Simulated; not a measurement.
**What a change does: geometry relaxation on ZrO$_{2}$**

System: ZrO$_{2}$ (Pca2₁, 12 atoms in the cell).
Method of run A: DFT, PBE, plane waves, PAW, Ueff = 5 eV on Zr d, no spin polarisation.

The structure derives from a Materials Project entry. Text and figures count atoms from 1; the logs count them from 0 in places.

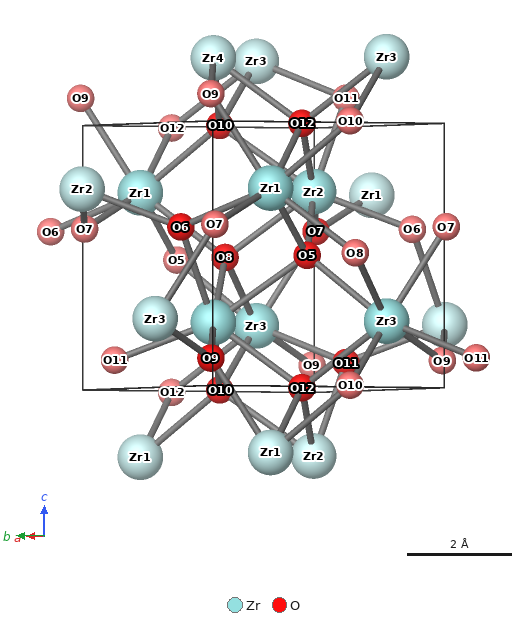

Figure 1. The input geometry (ball-and-stick view of the cell of the calculation, seen at an oblique angle; neighbours outside the cell are drawn fainter; atoms are numbered from 1 in the order of the input). An atom can appear more than once, as a periodic image.

Input file, run A:
```yaml
crystal:
  lattice:
    - [5.28340254, 0.0, 0.0]
    - [0.0, 5.07466648, 0.0]
    - [0.0, 0.0, 5.10110803]
  atoms:
    - { symbol: Zr, position: [0.03027406, 0.73353745, 0.74905537] }
    - { symbol: Zr, position: [0.53027406, 0.26646255, 0.74905537] }
    - { symbol: Zr, position: [0.96972594, 0.26646255, 0.24905537] }
    - { symbol: Zr, position: [0.46972594, 0.73353745, 0.24905537] }
    - { symbol: O, position: [0.2298769, 0.46329811, 0.50083504] }
    - { symbol: O, position: [0.36503085, 0.93263965, 0.60611058] }
    - { symbol: O, position: [0.86503085, 0.06736035, 0.60611058] }
    - { symbol: O, position: [0.7298769, 0.53670189, 0.50083504] }
    - { symbol: O, position: [0.13496915, 0.93263965, 0.10611058] }
    - { symbol: O, position: [0.7701231, 0.53670189, 0.00083504] }
    - { symbol: O, position: [0.63496915, 0.06736035, 0.10611058] }
    - { symbol: O, position: [0.2701231, 0.46329811, 0.00083504] }
  symmetry: { detect: false }
basis:
  ecutwfc: 420
  ecutrho_ratio: 9
kpoints:
  mp_grid: { grid: [4, 6, 6] }
hamiltonian:
  xc: pbe
  hubbard: { sites: [{ species: Zr, l: d, u_eff: 5.0 }], double_counting: amf }
scf:
  occupations: { method: gaussian, width: 0.02 }
output:
  forces: true
  eigenvalues: true
  stress: true
relax:
  adjacent_minimum: "off"
  f_tol: 0.005
  max_steps: 80
  cell: { stress_tol: 0.05 }
```

Launched with:
```bash
dft run input.yaml --threads 4 --pin off --max-ram 10240MiB --backend cpu --events-out ev --progress --plain --runs-dir out
```

Hardware: 4 threads of Arm Neoverse V2, 24 GiB of memory available, shared host.

Output, shortened to warnings, some set-up lines, iterations and results (run A):
```
Basis set: ecut = 420 eV, 2641 PW (Γ), exchange–correlation on 108×108×108 points (8 copies of the dense FFT grid, shifted against one another)
Symmetry: 1 space group operations
k-points: 76 of 144 (time reversal used)
Initial density: superposition of atomic densities (chi_scale 0.1, normalization cell, long waves of neutral atoms under a Hubbard term (reshape's long-wave potential 0.01 eV rms, cloud 2.41 Å wide))
[...]
SCF iter   1: F=—  HF=-21296.215388 eV  |F-HF|=—  |Δ(HF+E_count)|=         —  Δρ=5.71e-2  dr2=4.15e0  ethr=3.10e-3  ⟨swp⟩=5.1  Hψ=16759  notcnv=0  defer=2
SCF iter   2: F=—  HF=-21295.930916 eV  |F-HF|=—  |Δ(HF+E_count)|=   2.84e-1  Δρ=3.43e-2  dr2=1.08e0  ethr=3.10e-3  ⟨swp⟩=2.0  Hψ=7578  notcnv=0  defer=412
SCF iter   3: F=—  HF=-21296.038841 eV  |F-HF|=—  |Δ(HF+E_count)|=   1.08e-1  Δρ=1.52e-2  dr2=3.78e-1  ethr=1.12e-3  ⟨swp⟩=2.0  Hψ=6472  notcnv=0  defer=412
SCF iter   4: F=—  HF=-21296.028040 eV  |F-HF|=—  |Δ(HF+E_count)|=   1.08e-2  Δρ=3.47e-3  dr2=1.30e-2  ethr=3.94e-4  ⟨swp⟩=2.0  Hψ=7220  notcnv=0  defer=414
SCF iter   5: F=—  HF=-21296.038685 eV  |F-HF|=—  |Δ(HF+E_count)|=   1.06e-2  Δρ=1.52e-3  dr2=2.75e-3  ethr=1.36e-5  ⟨swp⟩=2.1  Hψ=6906  notcnv=0  defer=414
[... 53 lines ...]
SCF iter   3: F=—  HF=-21296.076026 eV  |F-HF|=—  |Δ(HF+E_count)|=   6.08e-7  Δρ=2.51e-6  dr2=6.91e-9  ethr=1.88e-11  ⟨swp⟩=2.0  Hψ=6968  notcnv=0
SCF iter   4: F=—  HF=-21296.076026 eV  |F-HF|=—  |Δ(HF+E_count)|=   5.91e-9  Δρ=6.58e-7  dr2=3.40e-10  ethr=7.20e-12  ⟨swp⟩=2.0  Hψ=6934  notcnv=0
SCF iter   5: F=-21296.076026 eV  HF=-21296.076026 eV  |F-HF|=5.09e-11  |Δ(HF+E_count)|=   6.05e-9  Δρ=1.80e-7  dr2=3.64e-11  ethr=1.00e-12  ⟨swp⟩=4.4  Hψ=14918  notcnv=0
SCF 8 converged in 5 iterations: F = -21296.076026 eV  dr2 = 3.64e-11
relax step   8: F+E_penalty+E_count = -21296.07602623 eV  Δ(F+E_penalty+E_count) = -2.877e-4 eV  max|allowed force component| = 9.345e-4 eV/Å  Δτ_max = 0.0000 Å  P = +0.005 …
basis re-selected at this cell: Δ(F+E_penalty+E_count) = -2.877e-4 eV, ΔP = +0.003 GPa vs the last step (what re-selecting the basis moved, of the pressure what is left beyond the Pulay correction that the steps carried, after the strain that the cell walked since its last selection, with what the …
WARN: the relaxation ended near the 4 symmetry operations of its rattled start. A stable structure does so, and so can a saddle point along a move or strain that wasn't checked. `relax.random_displacement` or `relax.escape_saddle: true` tries the moves, and a distorted `crystal.lattice` a strain
SCF converged after 5 iterations
Free energy (F): -21296.076026 eV
Harris-Foulkes:  -21296.076026 eV  (|F-HF|=5.09e-11)
Internal energy: -21296.076026 eV  (E = F + TS)
E sigma→0 (E₀):  -21296.076026 eV
Fermi energy:    12.854259 eV
--- Per-component energies (eV) ---
  E_band       = -337.602627
  E_kinetic    = 2744.524518
  E_local      = -4826.621035  (includes V_loc(G=0)·N_el)
  E_nonlocal   = 685.738837
  E_hartree    = 1593.742326
  E_xc         = -1245.691269
  E_vxc        = -1528.302817  (∫ρ·V_xc dr)
  E_hubbard    = -0.275799  (on-site DFT+U / exact-exchange correction)
  E_vhub       = -0.551598  (the Hubbard potential's part of the band-sum identity)
  E_paw        = -13075.396314  (= ΣΔE_a)
  E_vpaw       = -599.875759  (= ΣTr[D̂ρ^β])
  E_aug_tail   = 0.000348  (compensation charges beyond the density's cutoff)
  E_ewald      = -7172.097637
  E_smearing   = -0.000000  (= −TS)
  E_closure    = 0.000000  (closes the sum)
  Σ components = -21296.076026   (vs F -21296.076026, Δ=0.00e0)
DFT+U double counting: amf (around mean field; hamiltonian.hubbard.double_counting)
--- Forces (eV/Å), atoms counted from 1 ---
  atom   1  Zr    -0.00012618     0.00069193    -0.00032911
  atom   2  Zr     0.00009138    -0.00086186    -0.00022439
  atom   3  Zr     0.00005518    -0.00091961    -0.00000200
  atom   4  Zr    -0.00023028     0.00093452    -0.00010248
  atom   5  O      0.00002163     0.00006378     0.00036571
  atom   6  O      0.00060737     0.00054522    -0.00014029
  atom   7  O      0.00023798    -0.00050946     0.00002863
  atom   8  O     -0.00012003     0.00006236     0.00010448
  atom   9  O     -0.00037416     0.00056039     0.00001856
  atom  10  O     -0.00002066    -0.00003870     0.00026087
[...]
```

For run B the input was changed thus:
```diff
-  symmetry: { detect: false }
-  ecutrho_ratio: 9
-  hubbard: { sites: [{ species: Zr, l: d, u_eff: 5.0 }], double_counting: amf }
```

What does this change do to the results?

The total energies belong to different models, so their difference says nothing on which is more stable or more accurate. The gap on the mesh goes from 4.07 to 3.86 eV. The SCF takes 46 iterations over all geometry steps against 47. The irreducible k-points go from 76 to 48. On the same kind of shared host run B took about 0.56 times as long. The two runs start from different initial densities, which also moves the count.

Output, shortened to warnings, some set-up lines, iterations and results (run B):
```
Basis set: ecut = 420 eV, 2641 PW (Γ), exchange–correlation on 72×72×72 points (8 copies of the dense FFT grid, shifted against one another)
Symmetry: 4 space group operations
k-points: 48 of 144 (time reversal used)
Initial density: superposition of atomic densities (neutral atoms: chi_scale 0, normalization atom), corrected by the library's trained network
[...]
SCF iter   1: F=—  HF=-21295.822824 eV  |F-HF|=—  |Δ(HF+E_count)|=         —  Δρ=4.23e-3  dr2=2.05e-2  ethr=1.77e-3  ⟨swp⟩=5.3  Hψ=10719  notcnv=0
SCF iter   2: F=—  HF=-21295.819845 eV  |F-HF|=—  |Δ(HF+E_count)|=   2.98e-3  Δρ=2.22e-3  dr2=2.49e-3  ethr=2.14e-5  ⟨swp⟩=2.0  Hψ=5775  notcnv=0  defer=256
SCF iter   3: F=—  HF=-21295.820062 eV  |F-HF|=—  |Δ(HF+E_count)|=   2.17e-4  Δρ=1.06e-3  dr2=7.90e-4  ethr=2.59e-6  ⟨swp⟩=2.0  Hψ=3832  notcnv=0  defer=256
SCF iter   4: F=—  HF=-21295.820311 eV  |F-HF|=—  |Δ(HF+E_count)|=   2.49e-4  Δρ=4.75e-4  dr2=1.58e-4  ethr=8.23e-7  ⟨swp⟩=2.0  Hψ=4576  notcnv=0  defer=256
SCF iter   5: F=—  HF=-21295.820360 eV  |F-HF|=—  |Δ(HF+E_count)|=   4.90e-5  Δρ=1.01e-4  dr2=8.29e-6  ethr=1.65e-7  ⟨swp⟩=2.0  Hψ=3785  notcnv=0  defer=256
[... 54 lines ...]
SCF iter   3: F=—  HF=-21295.846832 eV  |F-HF|=—  |Δ(HF+E_count)|=   2.47e-6  Δρ=6.01e-6  dr2=6.96e-9  ethr=3.14e-11  ⟨swp⟩=2.0  Hψ=3957  notcnv=0
SCF iter   4: F=—  HF=-21295.846833 eV  |F-HF|=—  |Δ(HF+E_count)|=   4.00e-7  Δρ=8.01e-7  dr2=3.92e-10  ethr=7.25e-12  ⟨swp⟩=2.0  Hψ=4144  notcnv=0
SCF iter   5: F=-21295.846833 eV  HF=-21295.846833 eV  |F-HF|=2.66e-10  |Δ(HF+E_count)|=   3.58e-9  Δρ=2.34e-7  dr2=4.78e-11  ethr=1.00e-12  ⟨swp⟩=4.4  Hψ=9192  notcnv=0
SCF 9 converged in 5 iterations: F = -21295.846833 eV  dr2 = 4.78e-11
relax step   9: F+E_penalty+E_count = -21295.84683258 eV  Δ(F+E_penalty+E_count) = -3.779e-4 eV  max|allowed force component| = 3.257e-4 eV/Å  Δτ_max = 0.0000 Å  P = +0.006 …
basis re-selected at this cell: Δ(F+E_penalty+E_count) = -3.779e-4 eV, ΔP = +0.003 GPa vs the last step (what re-selecting the basis moved, of the pressure what is left beyond the Pulay correction that the steps carried, after the strain that the cell walked since its last selection, with what the …
SCF converged after 5 iterations
Free energy (F): -21295.846833 eV
Harris-Foulkes:  -21295.846833 eV  (|F-HF|=2.66e-10)
Internal energy: -21295.846833 eV  (E = F + TS)
E sigma→0 (E₀):  -21295.846833 eV
Fermi energy:    12.743963 eV
--- Per-component energies (eV) ---
  E_band       = -337.313391
  E_kinetic    = 2744.198771
  E_local      = -4820.909107  (includes V_loc(G=0)·N_el)
  E_nonlocal   = 685.654011
  E_hartree    = 1590.868176
  E_xc         = -1245.658051
  E_vxc        = -1528.263712  (∫ρ·V_xc dr)
  E_paw        = -13075.281261  (= ΣΔE_a)
  E_vpaw       = -599.749788  (= ΣTr[D̂ρ^β])
  E_aug_tail   = 0.019833  (compensation charges beyond the density's cutoff)
  E_ewald      = -7174.739204
  E_smearing   = -0.000000  (= −TS)
  E_closure    = 0.000000  (closes the sum)
  Σ components = -21295.846833   (vs F -21295.846833, Δ=0.00e0)
--- Forces (eV/Å), atoms counted from 1 ---
  atom   1  Zr    -0.00002489    -0.00004809     0.00032541
  atom   2  Zr    -0.00002489     0.00004809     0.00032541
  atom   3  Zr     0.00002489     0.00004809     0.00032541
  atom   4  Zr     0.00002489    -0.00004809     0.00032541
  atom   5  O     -0.00019755     0.00003472    -0.00025392
  atom   6  O      0.00008494     0.00020725    -0.00007237
  atom   7  O      0.00008494    -0.00020725    -0.00007237
  atom   8  O     -0.00019755    -0.00003472    -0.00025392
  atom   9  O     -0.00008494     0.00020725    -0.00007237
  atom  10  O      0.00019755    -0.00003472    -0.00025392
  atom  11  O     -0.00008494    -0.00020725    -0.00007237
  atom  12  O      0.00019755     0.00003472    -0.00025392
  max |Σ_I F_I| component: 3.53e-6 eV/Å
--- Stress (GPa, compression-positive) ---
        0.007290       0.000000       0.000000
        0.000000       0.007246       0.000000
        0.000000       0.000000       0.004895
  P = ⅓ Tr σ = 0.0065 GPa (0.065 kbar)
--- Relaxed structure (7 steps of the walk, 7 accepted, 2 SCFs on fresh bases) ---
[...]
```

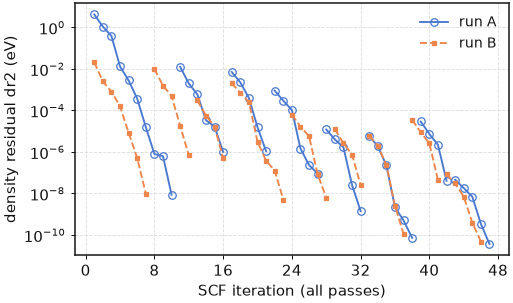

Figure 2. Convergence of the two runs: density residual dr2 against the SCF iteration. A break in a curve parts two SCF passes. Run A takes 47 iterations in all, and run B takes 46.

The two runs side by side:

| quantity | run A | run B |
| --- | --- | --- |
| outcome | converged | converged |
| free energy per atom (eV) | −1774.6730 | −1774.6539 |
| gap on the mesh (eV) | 4.07 | 3.86 |
| pressure (GPa) | 0.01 | 0.01 |
| volume per atom (Å³) | 11.60 | 11.60 |
| largest force (eV/Å) | 0.001 | 0.000 |
| SCF iterations | 47 | 46 |
| irreducible k-points | 76 | 48 |
| wall time (shared host) | 2.4 min | 80 s |
